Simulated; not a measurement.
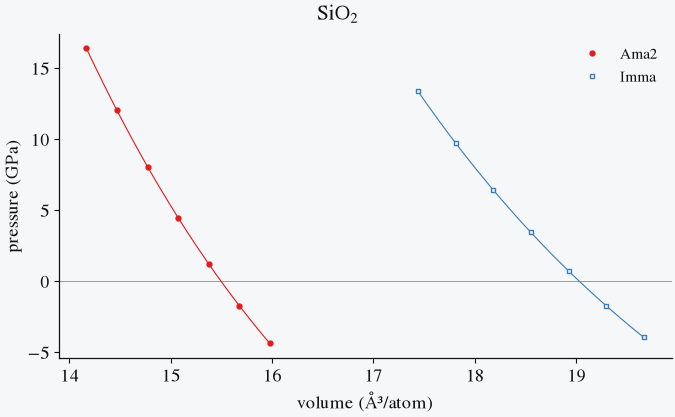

Plotted: pressure against volume, with one curve for each structure, for SiO₂.

Method: plane-wave DFT, no spin polarisation; energies at scaled volumes of the given cell, shape and fractions fixed, counted from the fit's minimum, third-order Birch-Murnaghan fit. Level: PBE.

- occupations: Fermi–Dirac
- smearing width: 0.05 eV
- potentials: built-in PAW
- wave cutoff: 420 eV
- density cutoff: 1680 eV

Settings that differ: Ama2: k mesh 4×6×6; Imma: k mesh 6×6×6.

Order the curves by fitted equilibrium volume, smallest first.

Answer. Ama2 15.497, Imma 19.028 Å³/atom.

Order the curves by fitted bulk modulus, smallest first.

Answer. Imma 128.6, Ama2 152.5 GPa.

For Ama2: what does the pressure do across the range?

Answer. It falls from 16.38 GPa at volume 14.17 Å³/atom to −4.39 GPa at 15.98 Å³/atom, and changes sign near 15.50 Å³/atom.

For Imma: what does the pressure do across the range?

Answer. It falls from 13.35 GPa at volume 17.44 Å³/atom to −3.97 GPa at 19.67 Å³/atom, and changes sign near 19.03 Å³/atom.

Keep in mind: the atomic fractions, and in a volume scan the shape, are frozen while scaling, which makes layered, chain and framework solids too stiff.

Cost: of two timed runs behind this (PBE equation of state; inputs of 12 atoms), the shorter needed 45 s of wall time and the longer 80 s, on 4 threads of Arm Neoverse N1 or Arm Neoverse V2. The hosts were shared, and the program was a development build.
